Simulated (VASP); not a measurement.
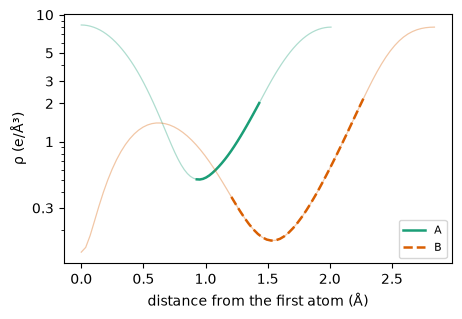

Figure. BaFeO₃. Valence pseudo-density along straight lines between neighbouring atoms. Thin, pale parts lie inside the atomic spheres.

Space group Pm-3m; computed pressure about −11 GPa in this cell; spin-polarised.

These are results of VASP 6.6.1, Kohn-Sham DFT of a periodic cell, PBEsol, VASP PAW PBE potentials, recommended, not measurements.

Core electrons are frozen (PAW), and the valence fields are smoothed inside the atomic spheres.

Question: Which curve belongs to which contact (Ba–O and Fe–O)? The first atom named is at distance zero.

Answer: Curve A: Fe–O (2.01 Å): the density is about 0.52 e/Å³ at the midpoint. Curve B: Ba–O (2.84 Å): the density is about 0.19 e/Å³ at the midpoint.

Time and hardware: the VASP run behind this (5 atoms in its input) needed 2.5 min of wall time on one MPI rank of Intel Xeon Platinum 8559C (Emerald Rapids). Launch command: `mpirun -np 1 vasp_std > vasp.out`. The host was shared with other jobs.
